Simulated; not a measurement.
Ba$_{2}$IrO$_{4}$. A set of calculations on one system.

Space group I4/mmm. It comes out metallic at this level (no spin, no Hubbard term), which in such compounds can be an artefact. The cell comes from a database of computed structures, not from a measurement.

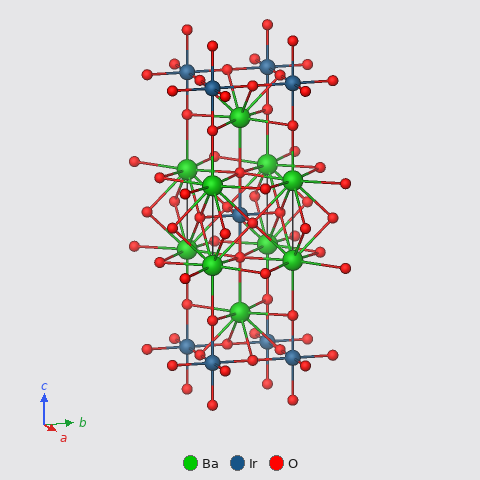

The conventional cell.

Input file:

```
crystal:
  lattice:
    - [0.0, -4.0330793, 0.0]
    - [4.0330793, 0.0, 0.0]
    - [-2.01653965, 2.01653965, 6.71838265]
  atoms:
    - { symbol: Ba, position: [0.35490688, 0.35490688, 0.70981376] }
    - { symbol: Ba, position: [0.64509312, 0.64509312, 0.29018624] }
    - { symbol: Ir, position: [0.0, 0.0, 0.0] }
    - { symbol: O, position: [0.5, 0.0, 0.0] }
    - { symbol: O, position: [0.15420584, 0.15420584, 0.30841168] }
    - { symbol: O, position: [0.84579416, 0.84579416, 0.69158832] }
    - { symbol: O, position: [0.0, 0.5, 0.0] }
basis:
  ecutwfc: 420
  fft_grid_basis: typed
kpoints:
  mp_grid: { grid: [8, 8, 8] }
hamiltonian:
  xc: pbe
scf:
  occupations: { method: gaussian, width: 0.05 }
output:
  forces: true
  stress: true
  eigenvalues: true
  bader: true
  write_density: true
  volumetric_format: npy
  elf: true
```

Command:

```sh
dft run input.yaml --threads 2 --pin off --max-ram 4096MiB --backend cpu --events-out ev --progress --plain --runs-dir out
```

The picture shows the conventional cell (a = 4.03 Å, b = 4.03 Å, c = 13.44 Å, α = 90.00°, β = 90.00°, γ = 90.00°).

Level of theory: DFT PBE, scalar-relativistic, plane waves, PAW.

Core electrons are frozen (PAW), so the maps are meaningful between the atoms, not at the nuclei.

### 1. Bonding charge

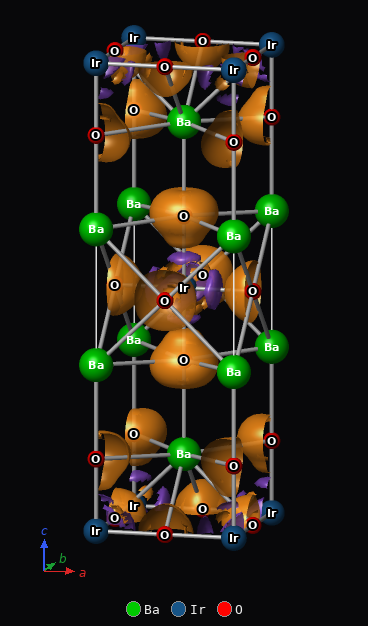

Density of the crystal less the sum of free-atom densities: orange surfaces at +0.06 and purple ones at −0.06 e/Å³, in the conventional cell seen slightly off an axis (the regions close to the nuclei are left out). Cores are masked to 1.0 Å (Ba), 0.9 Å (Ir) and 0.6 Å (O).

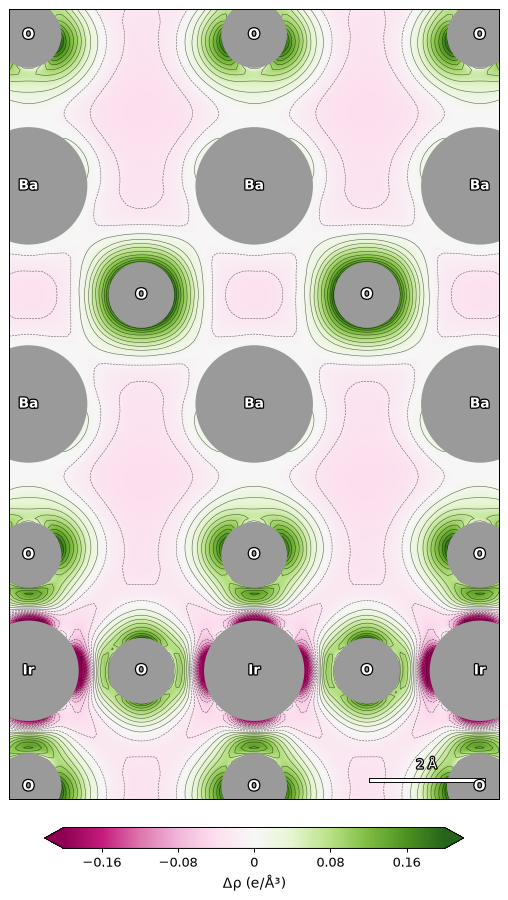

Second picture: a map on the (010) plane of the conventional cell, with grey discs over the atomic cores.

Q: Describe the bonding charge.

A: Ir–O (2.02 Å): Δρ is −0.15 e/Å³ at the midpoint (close to a masked core, so read it with care).
Ba–O (2.70 Å): Δρ is about zero at the midpoint, so little or no bond charge builds up halfway.
Ba–Ir (3.45 Å): Δρ is −0.03 e/Å³ at the midpoint (this contact isn't in the plane drawn).
Over the whole cell, outside the masked cores, the largest gain lies at the edge of the masked core of O, and the largest loss lies at the edge of the masked core of Ir.
The rearranged charge, half the integral of |Δρ|, is about 0.27 e an atom.
Bader charges: Ba +1.51, Ir +1.62 and O −1.23 to −1.09 e.

### 2. States by energy

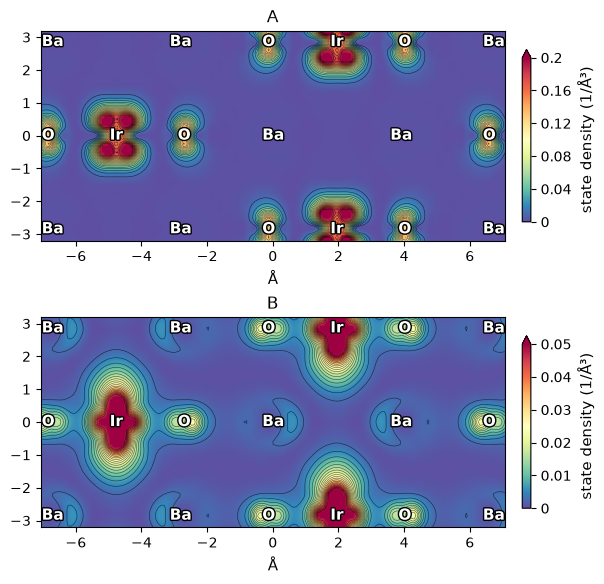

Ba$_{2}$IrO$_{4}$: densities of the states in two energy windows, on the (11̄0) plane of the conventional cell.

Q: Match the panels to the energy ranges (zero at the Fermi level): −8.5 to −5.6 eV and −1.2 to 0.0 eV.

A: Panel A: −1.2 to 0.0 eV, the filled states just under the Fermi level, mainly Ir 5d (50 %) and O 2p (45 %).
Panel B: −8.5 to −5.6 eV, the lower third of the occupied valence band, mainly O 2p (60 %) and Ir 5d (30 %).
The characters are Löwdin shares on a minimal set of atomic orbitals.

### 3. Doping

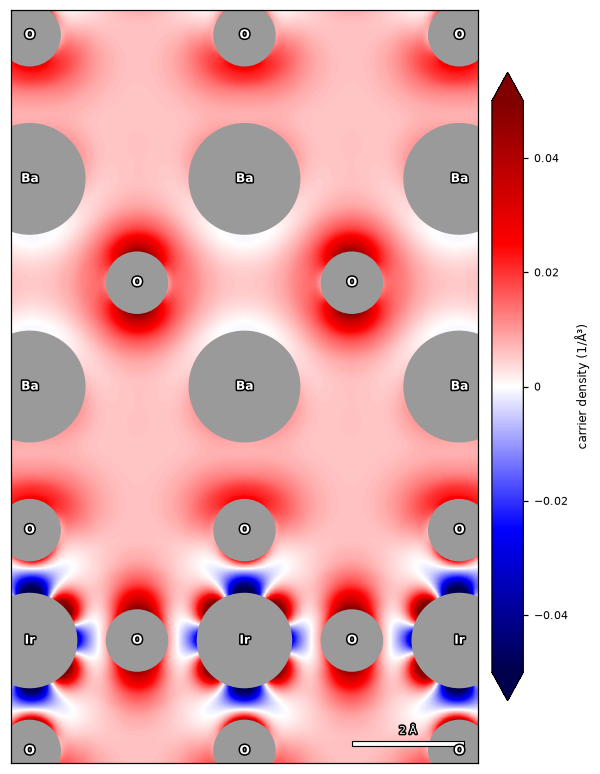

Where the extra electron sits when 0.25 electron is added to the 7-atom cell of the calculation (uniform compensating background, atoms fixed); the change of density for each carrier, counted positive where the carrier is: a map on the (100) plane of the conventional cell, with grey discs over the atomic cores. Cores are masked to 1.0 Å (Ba), 0.9 Å (Ir) and 0.6 Å (O).

Q: On which atoms does the carrier sit?

A: Summed over atomic cells sized by the Bader volumes, the added electron divides as O about 45 %, Ba about 30 % and Ir about 20 %; the most favoured element is Ir, which fills 10 % of the volume.
- Over the whole cell, outside the cores, it is densest at the edge of the masked core of Ir.
- The counter-flow of charge adds up to under 0.1 e for each carrier.
- These are shares of the net change, screening included; the states that take the carrier can be more concentrated.

### 4. Taking out a sublattice

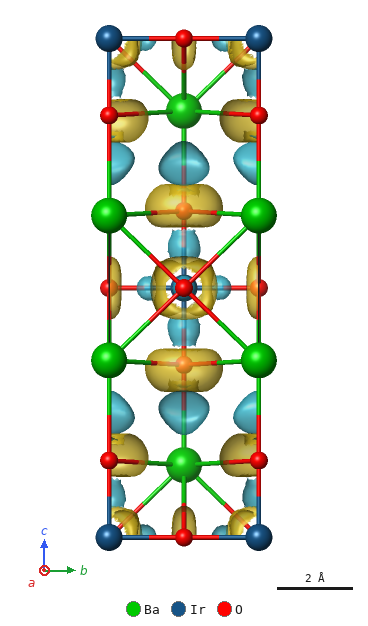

Density of the crystal less the densities of its Ba sublattice and of the rest (Ir and O), each computed alone with the atoms in place (the rest with spin, the Ba sublattice without): yellow surfaces at +0.04 and cyan ones at −0.04 e/Å³, in the conventional cell seen along the a axis (the regions close to the nuclei are left out). Cores are masked to 1.0 Å (Ba), 0.9 Å (Ir) and 0.6 Å (O).

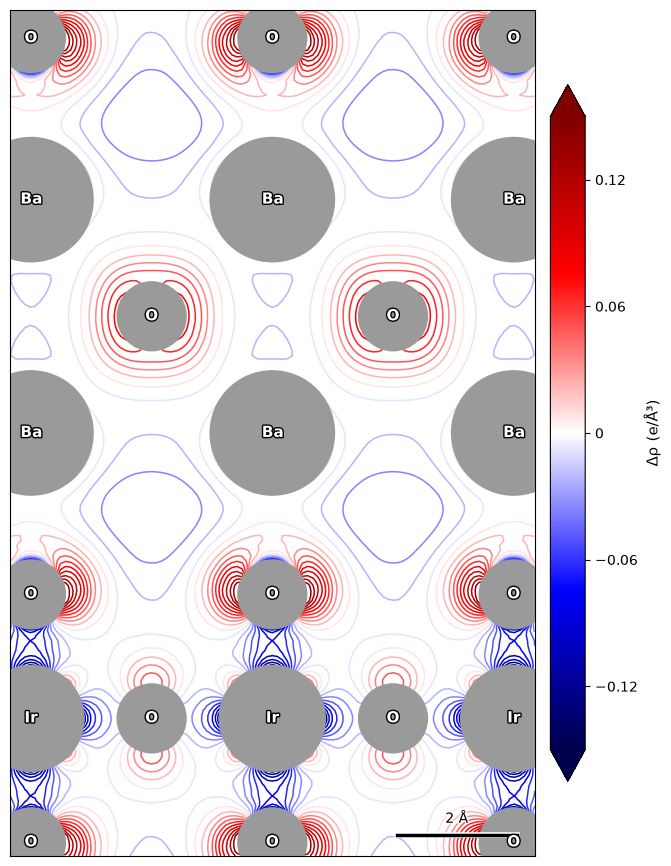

The same field as a map on the (010) plane of the conventional cell, with grey discs over the atomic cores.

Q: Which way does charge flow, and where does it go?

A: Over the whole cell, outside the masked cores, the largest gain lies at the edge of the masked core of O, and the largest loss lies at the edge of the masked core of Ir.
- About 0.6 e is rearranged for each Ba atom.
- By Bader's partition Ba carries +1.51 e, so it gives electrons to the rest.

Q: What is E(crystal) − E(Ba sublattice) − E(rest) for each Ba atom?

A: E(crystal) − E(Ba sublattice) − E(rest) is −8.0 eV for each Ba atom (negative: bound). The references are the frozen sublattices, not the elements, so this isn't a formation energy. A moment in a sublattice run without spin would make it less negative.

### 5. Moving an atom

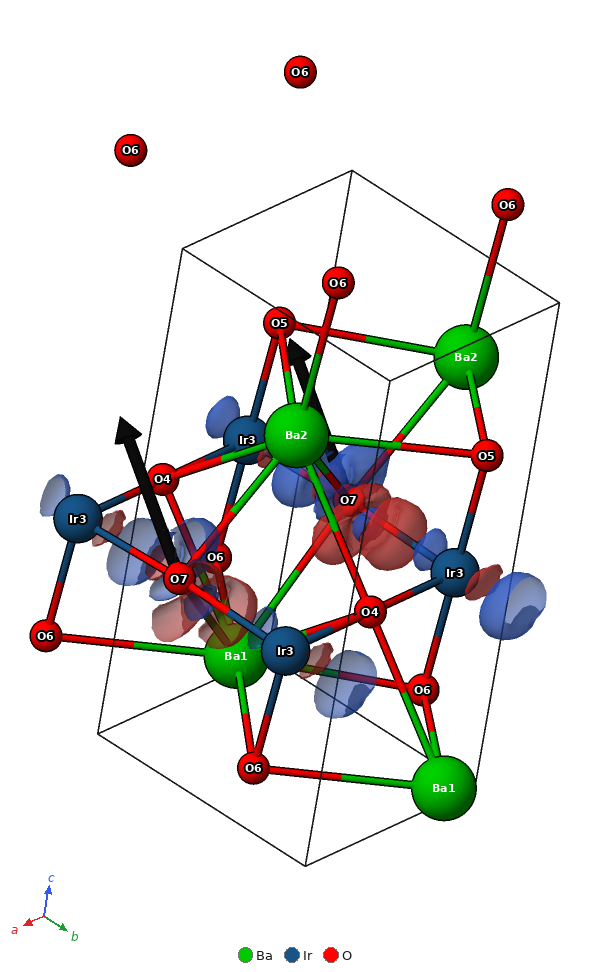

O7 was moved by 0.10 Å along [0 −2 1] in the axes of the cell drawn (arrow, not to scale). Change of the density less the rigid motion of the neutral atom's own density: blue surfaces at +0.02 and red ones at −0.02 e/Å³, in the cell of the calculation (origin moved) seen at an oblique angle.

Q: Describe the electronic response.

A: About 0.11 e is rearranged in the cell. Outside the cores the largest gain, 0.07 e/Å³, lies 0.8 Å from an oxygen nucleus and 1.1 Å from an iridium one, and the largest loss lies at the edge of the masked core of O.

Q: How much does the computed force on the atom change?

A: The force on it changes by 1.11 eV/Å along the move, against it: a stiffness of about 11 eV/Å² for this sublattice shift.

Timing: 6 timed runs behind this (inputs of 2 to 7 atoms) took 24 s to 3.9 min of wall time each (median 85 s), on 2 threads of Intel Xeon at 2.5 GHz (Skylake/Cascade Lake). The hosts were shared, so the times are rough. The program was a development build.
